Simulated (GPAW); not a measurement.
System: KNbO₃, space group P4mm, 5 atoms in the cell.

```xyz
5
Lattice="3.9960 0.0000 0.0000 0.0000 3.9960 0.0000 0.0000 0.0000 4.0630" Properties=species:S:1:pos:R:3 pbc="T T T"
Nb    1.9980    1.9980    2.0315
K     0.0000    0.0000    0.0731
O     0.0000    1.9980    2.1940
O     1.9980    0.0000    2.1940
O     1.9980    1.9980    0.1788
```

Method: BEEF-vdW, GPAW PAW data sets (gpaw-data 1.2.1), no spin polarisation, no spin-orbit coupling, 5×5×5 k mesh in the self-consistent step, 800 eV cutoff (GPAW 26.7.0).

What will the density of states look like?

There is a gap; over the k points computed it is 1.81 eV. Within the window shown, the tallest peak of the filled states lies 1.0 eV under the valence-band top, at about 9.5 states per eV and cell.

The density of states was taken on a 7×7×7 mesh with a broadening of 0.1 eV. The PAW data sets were made with another functional. An odd mesh through Γ misses points on the zone boundary, where band edges often lie. LDA, GGA and most meta-GGA functionals understate gaps. Most measured crystals of this composition in the Crystallography Open Database have another space group (No. 38).

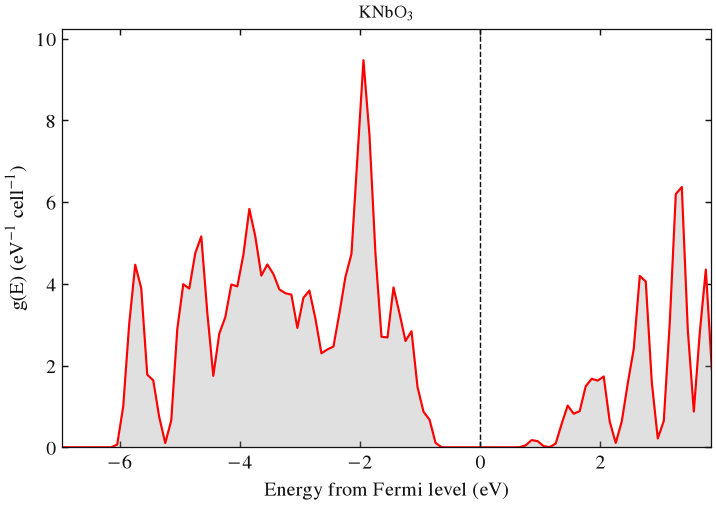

Density of states. Energies are counted from the Fermi level.

Run time: the GPAW run behind this (5 atoms in its input) took 1.9 min (wall time) on one thread of Arm Neoverse V1. The host was shared with other jobs.
